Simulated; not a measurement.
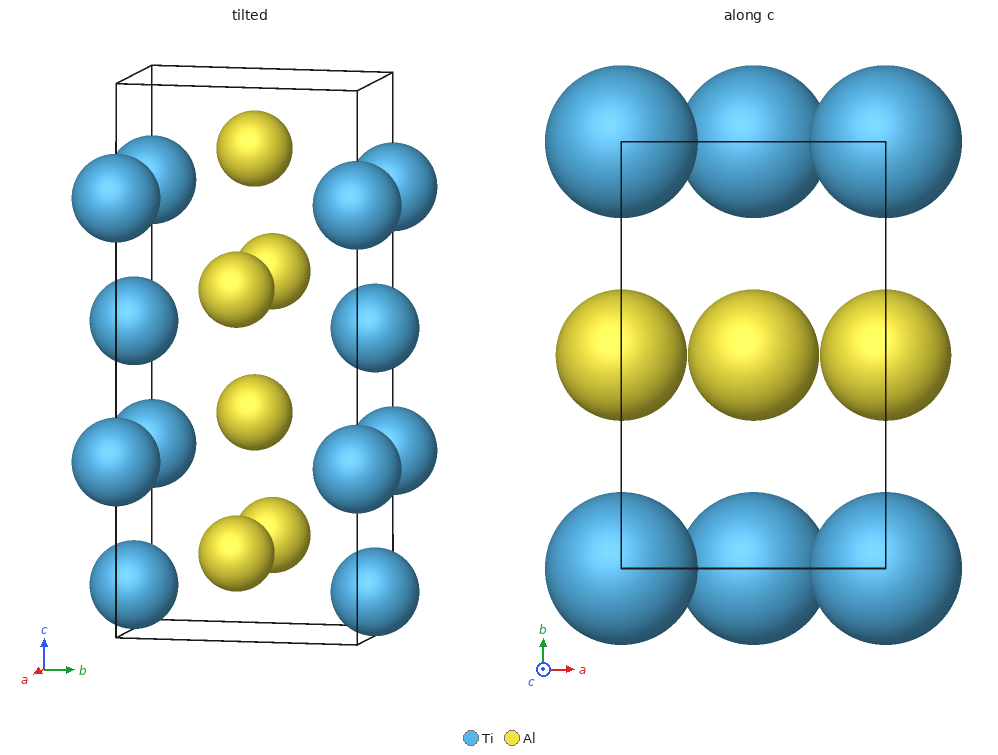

View slightly off an axis and along the c axis, drawn as a spheres-only model. Thin lines show the conventional unit cell, with boundary atoms drawn in all their periodic places. Cell: a = 2.869 Å, b = 4.634 Å, c = 10.437 Å, α = 90.00°, β = 90.00°, γ = 90.00°.

The formula is TiAl. The symmetry is that of Pmm2 (No. 25), on a primitive orthorhombic lattice. The cell comprises 4 formula units: 4 Ti, 4 Al.

The model was built from a structure listed in the Materials Project. The crystal was then opened or pressed together across a cut. The program was used for an electronic-structure calculation on it.

At this level of theory the run's own cell isn't at rest (force components up to 0.7 eV/Å), so its distances can differ from those at equilibrium, the more so the softer the solid.

Cost: the r2SCAN single point behind this (8 atoms in its input) needed 48 s of wall time on 2 threads of AMD EPYC 9R45 (Zen 5), with a peak memory of 1.8 GiB. The host was shared with other jobs. The program was a development build.
